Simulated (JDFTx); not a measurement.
**Single-point calculation at one volume of an equation of state, with input and output: Ni**

- system: Ni (1 atom in the cell)
- method: Kohn-Sham DFT of a periodic cell, LDA, PseudoDojo-SR-LDA-0.4.1-standard, spin-polarised (JDFTx 1.7.0 (patched build))

The structure derives from a Materials Project entry. It belongs to a series of runs on one base structure; here: volume scaled by 1.02.

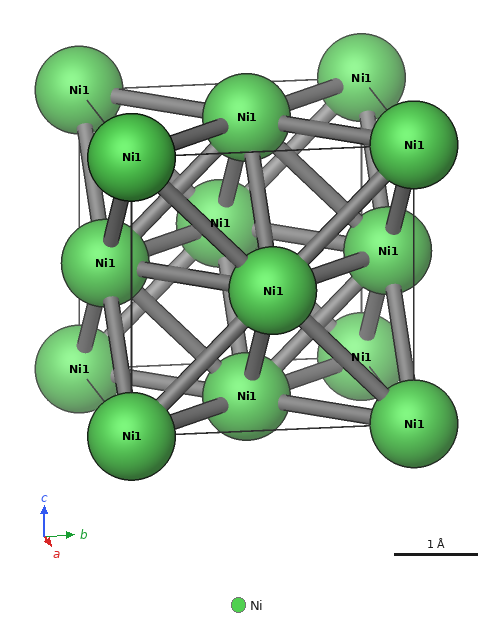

**Figure 1.** The structure (ball-and-stick view of the cell 4 times as large as that of the calculation, set on its symmetry axes, seen slightly off an axis; atoms are numbered from 1 in the order of the input). Near neighbours in the crystal (not all of them lie inside the picture): Ni has 12 Ni at 2.47 Å.

Input
```
lattice Face-Centered Cubic 6.6105657533
coords-type Lattice
ion Ni     0.0000000000     0.0000000000     0.0000000000 1

ion-species pseudo/Ni.upf
elec-cutoff 49
elec-ex-corr lda-PW
kpoint-folding 13 13 13
elec-smearing Fermi 0.0018374661
elec-n-bands 15
spintype z-spin
initial-magnetic-moments Ni 1
elec-initial-magnetization 1 no
electronic-SCF nIterations 100 energyDiffThreshold 1e-09
electronic-minimize nIterations 30 energyDiffThreshold 1e-7
forces-output-coords Cartesian

dump-name run.$VAR
dump End Ecomponents EigStats BandEigs Kpoints Forces Stress
```

Run as:
```bash
jdftx -c 1 -i Ni.in -o Ni.out
```

What the program printed
```
*************** JDFTx 1.7.0 (patched build) ***************

Input parsed successfully to the following command list (including defaults):

basis kpoint-dependent
coords-type Lattice
core-overlap-check vector
coulomb-interaction Periodic
davidson-band-ratio 1.1
dump End Forces BandEigs EigStats Ecomponents Stress Kpoints
dump-name run.$VAR
elec-cutoff 49
elec-eigen-algo Davidson
elec-ex-corr lda-PW
elec-initial-magnetization 1.000000 no
elec-n-bands 15 1
elec-smearing Fermi 0.00183747
electronic-minimize  \
	dirUpdateScheme      FletcherReeves \
	linminMethod         DirUpdateRecommended \
	nIterations          30 \
	history              15 \
	knormThreshold       0 \
	maxThreshold         no \
	energyDiffThreshold  1e-07 \
	nEnergyDiff          2 \
	convergeAll          no \
	alphaTstart          1 \
	alphaTmin            1e-10 \
	updateTestStepSize   yes \
	alphaTreduceFactor   0.1 \
	alphaTincreaseFactor 3 \
	nAlphaAdjustMax      3 \
	wolfeEnergy          0.0001 \
	wolfeGradient        0.9 \
	abortOnFailedStep    no \
	fdTest               no
electronic-scf  \
	nIterations	100 \
	energyDiffThreshold	1e-09 \
	residualThreshold	1e-07 \
	mixFraction	0.5 \
	qMetric	0.8 \
	history	10 \
	nEigSteps	2 \
	eigDiffThreshold	1e-08 \
	mixedVariable	Density \
	qKerker	0.8 \
	qKappa	-1 \
	verbose	no \
	mixFractionMag	1.5
exchange-regularization WignerSeitzTruncated
fluid None
fluid-ex-corr lda-TF lda-PZ
fluid-gummel-loop 10 1.000000e-05
fluid-minimize  \
	dirUpdateScheme      PolakRibiere \
	linminMethod         DirUpdateRecommended \
	nIterations          100 \
	history              15 \
	knormThreshold       0 \
	maxThreshold         no \
	energyDiffThreshold  0 \
	nEnergyDiff          2 \
	convergeAll          no \
	alphaTstart          1 \
	alphaTmin            1e-10 \
	updateTestStepSize   yes \
	alphaTreduceFactor   0.1 \
	alphaTincreaseFactor 3 \
	nAlphaAdjustMax      3 \
	wolfeEnergy          0.0001 \
	wolfeGradient        0.9 \
	abortOnFailedStep    no \
	fdTest               no
fluid-solvent H2O 55.338 ScalarEOS \
	epsBulk 78.4 \
	pMol 0.92466 \
	epsInf 1.77 \
	Pvap 1.06736e-10 \
	sigmaBulk 4.62e-05 \
	Rvdw 2.61727 \
	Res 1.42 \
	tauNuc 343133 \
	poleEl 15 7 1
forces-output-coords Cartesian
initial-magnetic-moments  \
	Ni 1
ion Ni   0.000000000000000   0.000000000000000   0.000000000000000 1
ion-species pseudo/Ni.upf
ion-width 0
ionic-minimize  \
	dirUpdateScheme      L-BFGS \
	linminMethod         DirUpdateRecommended \
	nIterations          0 \
	history              15 \
	knormThreshold       0.0001 \
	maxThreshold         no \
	energyDiffThreshold  1e-06 \
	nEnergyDiff          2 \
	convergeAll          no \
	alphaTstart          1 \
	alphaTmin            1e-10 \
	updateTestStepSize   yes \
	alphaTreduceFactor   0.1 \
	alphaTincreaseFactor 3 \
	nAlphaAdjustMax      3 \
	wolfeEnergy          0.0001 \
	wolfeGradient        0.9 \
	abortOnFailedStep    no \
	fdTest               no
kpoint   0.000000000000   0.000000000000   0.000000000000  1.00000000000000
kpoint-folding 13 13 13
latt-move-scale 1 1 1
latt-scale 1 1 1
lattice Face-Centered Cubic 6.61057
lattice-minimize  \
	dirUpdateScheme      L-BFGS \
	linminMethod         DirUpdateRecommended \
	nIterations          0 \
	history              15 \
	knormThreshold       0 \
	maxThreshold         no \
	energyDiffThreshold  1e-06 \
	nEnergyDiff          2 \
	convergeAll          no \
	alphaTstart          1 \
	alphaTmin            1e-10 \
	updateTestStepSize   yes \
	alphaTreduceFactor   0.1 \
	alphaTincreaseFactor 3 \
	nAlphaAdjustMax      3 \
	wolfeEnergy          0.0001 \
	wolfeGradient        0.9 \
	abortOnFailedStep    no \
	fdTest               no
lcao-params -1 1e-06 0.00183747
pcm-variant GLSSA13
perturb-minimize  \
	nIterations            0 \
	algorithm              MINRES \
	residualTol            0.0001 \
	residualDiffThreshold  0.0001 \
	CGBypass               no \
	recomputeResidual      no
spintype z-spin
subspace-rotation-factor 1 yes
symmetries automatic
symmetry-threshold 0.0001

---------- Setting up symmetries ----------

Found 48 point-group symmetries of the bravais lattice
Found 48 space-group symmetries with basis
Applied RMS atom displacement 0 bohrs to make symmetries exact.

---------- Initializing the Grid ----------
R =
[            0      3.30528      3.30528  ]
[      3.30528            0      3.30528  ]
[      3.30528      3.30528            0  ]
unit cell volume = 72.2197
G =
[  -0.950476   0.950476   0.950476  ]
[   0.950476  -0.950476   0.950476  ]
[   0.950476   0.950476  -0.950476  ]
Minimum fftbox size, Smin = [  32  32  32  ]
Chosen fftbox size, S = [  32  32  32  ]

---------- Exchange Correlation functional ----------
Initalized Slater LDA exchange.
Initalized Perdew-Wang LDA correlation.

---------- Setting up pseudopotentials ----------
Width of ionic core gaussian charges (only for fluid interactions / plotting) set to 0

Reading pseudopotential file 'pseudo/Ni.upf':
  'Ni' pseudopotential, 'SLA  PW   NOGX NOGC' functional
  Generated using ONCVPSP code by D. R. Hamann
  18 valence electrons, 4 orbitals, 6 projectors, 1001 radial grid points, with lMax = 2
    3S    l: 0   occupation:  2.0   eigenvalue: -4.060835
    3P    l: 1   occupation:  6.0   eigenvalue: -2.618750
    3D    l: 2   occupation:  8.0   eigenvalue: -0.335900
    4S    l: 0   occupation:  2.0   eigenvalue: -0.215335
  Core radius for overlap checks: 1.60 bohrs.

Initialized 1 species with 1 total atoms.

Folded 1 k-points by 13x13x13 to 2197 k-points.

---------- Setting up k-points, bands, fillings ----------
Reduced to 84 k-points under symmetry.
Computing the number of bands and number of electrons
Calculating initial fillings.
nElectrons:  18.000000   nBands: 15   nStates: 168

----- Setting up reduced wavefunction bases (one per k-point) -----
average nbasis = 1183.169 , ideal nbasis = 1183.161

---------- Setting up ewald sum ----------
Optimum gaussian width for ewald sums = 1.685043 bohr.
Real space sum over 2197 unit cells with max indices [  6  6  6  ]
Reciprocal space sum over 2197 terms with max indices [  6  6  6  ]

---------- Allocating electronic variables ----------
Initializing wave functions:  linear combination of atomic orbitals
Note: number of bands (15) exceeds available atomic orbitals (10)
Ni (M=1) pseudo-atom majority spin occupations:   s ( 1 0.5 )  p ( 3 )  d ( 5 )
Ni (M=1) pseudo-atom minority spin occupations:   s ( 1 0 )  p ( 3 )  d ( 4.5 )
	FillingsUpdate:  mu: +1.449476255  nElectrons: 18.000000  magneticMoment: [ Abs: 0.01626  Tot: +0.00000 ]
LCAOMinimize: Iter:   0  F: -162.5809190493970959  |grad|_K:  6.903e-03  alpha:  1.000e+00
	FillingsUpdate:  mu: +1.374326511  nElectrons: 18.000000  magneticMoment: [ Abs: 0.02428  Tot: -0.00000 ]
LCAOMinimize: Iter:   1  F: -162.9450348928629637  |grad|_K:  7.293e-03  alpha:  1.697e-01  linmin: -2.816e-01  cgtest:  7.351e-01
LCAOMinimize: 	Wrong curvature in test step, increasing alphaT to 5.091364e-01.
[... 20 lines of inner loops ...]
LCAOMinimize: Iter:   9  F: -164.1823658360843012  |grad|_K:  8.814e-07  alpha:  7.941e-01  linmin: -4.458e-05  cgtest:  2.623e-04
	FillingsUpdate:  mu: +0.687991992  nElectrons: 18.000000  magneticMoment: [ Abs: 0.68129  Tot: +0.62647 ]
LCAOMinimize: Iter:  10  F: -164.1823658418720129  |grad|_K:  6.658e-08  alpha:  3.940e-01  linmin:  1.733e-05  cgtest: -2.883e-03
LCAOMinimize: Converged (|Delta F|<1.000000e-06 for 2 iters).

-------- Electronic minimization -----------
Will mix electronic density at each iteration.
	FillingsUpdate:  mu: +0.687991992  nElectrons: 18.000000  magneticMoment: [ Abs: 0.68129  Tot: +0.62647 ]
	FillingsUpdate:  mu: +0.687550672  nElectrons: 18.000000  magneticMoment: [ Abs: 0.68129  Tot: +0.62647 ]
SCF: Cycle:  0   F: -164.189641444888736   dF: -7.276e-03   |Residual|: 4.916e-02   |deigs|: 1.826e-01
	FillingsUpdate:  mu: +0.675148236  nElectrons: 18.000000  magneticMoment: [ Abs: 0.68959  Tot: +0.62967 ]
SCF: Cycle:  1   F: -164.190569240314488   dF: -9.278e-04   |Residual|: 1.937e-02   |deigs|: 1.195e-02
	FillingsUpdate:  mu: +0.680586845  nElectrons: 18.000000  magneticMoment: [ Abs: 0.68403  Tot: +0.61969 ]
SCF: Cycle:  2   F: -164.190962931050933   dF: -3.937e-04   |Residual|: 8.454e-03   |deigs|: 4.754e-03
	FillingsUpdate:  mu: +0.680528013  nElectrons: 18.000000  magneticMoment: [ Abs: 0.68847  Tot: +0.62558 ]
SCF: Cycle:  3   F: -164.190971459114706   dF: -8.528e-06   |Residual|: 1.153e-03   |deigs|: 4.441e-04
	FillingsUpdate:  mu: +0.680450414  nElectrons: 18.000000  magneticMoment: [ Abs: 0.68764  Tot: +0.62340 ]
SCF: Cycle:  4   F: -164.190971692287945   dF: -2.332e-07   |Residual|: 5.357e-04   |deigs|: 4.666e-05
	FillingsUpdate:  mu: +0.680475468  nElectrons: 18.000000  magneticMoment: [ Abs: 0.68748  Tot: +0.62362 ]
SCF: Cycle:  5   F: -164.190971719489369   dF: -2.720e-08   |Residual|: 1.381e-04   |deigs|: 3.136e-05
	FillingsUpdate:  mu: +0.680481869  nElectrons: 18.000000  magneticMoment: [ Abs: 0.68768  Tot: +0.62379 ]
SCF: Cycle:  6   F: -164.190971724777484   dF: -5.288e-09   |Residual|: 4.588e-05   |deigs|: 1.015e-05
	FillingsUpdate:  mu: +0.680485527  nElectrons: 18.000000  magneticMoment: [ Abs: 0.68774  Tot: +0.62384 ]
SCF: Cycle:  7   F: -164.190971726092272   dF: -1.315e-09   |Residual|: 1.813e-05   |deigs|: 1.807e-05
	FillingsUpdate:  mu: +0.680487240  nElectrons: 18.000000  magneticMoment: [ Abs: 0.68774  Tot: +0.62385 ]
SCF: Cycle:  8   F: -164.190971726417700   dF: -3.254e-10   |Residual|: 5.371e-06   |deigs|: 1.933e-05
	FillingsUpdate:  mu: +0.680487176  nElectrons: 18.000000  magneticMoment: [ Abs: 0.68774  Tot: +0.62384 ]
SCF: Cycle:  9   F: -164.190971726484662   dF: -6.696e-11   |Residual|: 3.284e-06   |deigs|: 9.817e-06
SCF: Converged (|Delta E|<1.000000e-09 for 2 iters).

Setting wave functions to eigenvectors of Hamiltonian

# Stress tensor in Cartesian coordinates [Eh/a0^3]:
[  0.000479311            0            0  ]
[            0  0.000479311            0  ]
[            0            0  0.000479311  ]

# Ionic positions in lattice coordinates:
ion Ni   0.000000000000000   0.000000000000000   0.000000000000000 1

# Forces in Cartesian coordinates:
force Ni  -0.000000000000000  -0.000000000000000  -0.000000000000000 1

# Energy components:
   Eewald =     -112.3576534482930214
       EH =       46.0943350754396661
     Eloc =     -132.2875356073684259
      Enl =      -26.7411643827044223
      Exc =      -21.1607308531342788
 Exc_core =        3.4749179274323696
       KE =       78.7873631111563384
-------------------------------------
     Etot =     -164.1904681774717858
       TS =        0.0005035490128785
-------------------------------------
        F =     -164.1909717264846620

IonicMinimize: Iter:   0  F: -164.190971726484662  |grad|_K:  0.000e+00
IonicMinimize: Converged (|grad|_K<1.000000e-04).

#--- Lowdin population analysis ---
# oxidation-state Ni +0.217
# magnetic-moments Ni +0.649

Dumping 'run.eigStats' ...
	eMin: -3.097870 at state 0 ( [ +0.000000 +0.000000 +0.000000 ] spin 1 )
	HOMO: +0.680440 at state 161 ( [ +0.153846 +0.384615 -0.461538 ] spin -1 )
	mu  : +0.680487
	LUMO: +0.680527 at state 164 ( [ +0.153846 +0.384615 -0.230769 ] spin -1 )
	eMax: +1.987889 at state 126 ( [ +0.000000 +0.307692 -0.307692 ] spin -1 )
	HOMO-LUMO gap: +0.000087
	Optical gap  : +0.003227 at state 152 ( [ +0.076923 +0.384615 +0.461538 ] spin -1 )
Done!
```

Key numbers

```csv
quantity,value
outcome,converged
space group (tolerance 0.01 Å),Fm-3m (225)
electrons treated,18
free energy,−4467.8639 eV
Fermi energy,18.517 eV
gap on the k-point mesh,none (metallic)
net moment of the cell,0.62 μB
integrated absolute moment,0.69 μB
pressure,−14.10 GPa
largest force (length of the vector),under 0.001 eV/Å
hardware,"1 thread of Arm Neoverse V2, 24 GiB of memory available, shared host"
wall time,73 s
peak memory,0.14 GiB
```

Notes

The cell is under a tension of 14.1 GPa at this level, so it is not at its volume of zero pressure.
